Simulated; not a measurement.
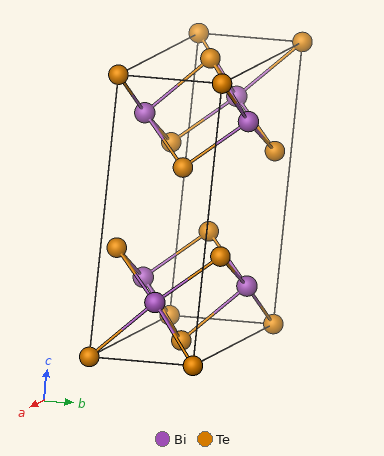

Ball-and-stick drawing of the structure, looking slightly off an axis. Atoms at the boundary of the conventional unit cell (the box) are drawn once for each face, edge or corner they touch.

Question: What composition does the cell have?

Answer: Bi₂Te₃. The cell holds 4 Bi, 6 Te, counting shared atoms by their share.

Question: Which of the 230 space groups is it?

Answer: C2/m (No. 12), with Bi on 4i, Te on 4i and Te on 2a.

Question: Does the bonding give isolated units, chains, sheets or a framework?

Answer: The contacts within bonding distance build Bi2Te3 layers parallel to (001).

The model was built from a structure listed in the Materials Project. Later steps of the study changed the cell or its atoms. It was set up as input for a calculation with the program.

Cost: the r2SCAN cell relaxation behind this (5 atoms in its input) was stopped at its time limit after 4.3 min of wall time on one thread of Arm Neoverse V1, with a peak memory of 1.1 GiB. The host was shared, so the time is rough. The program was a development build.
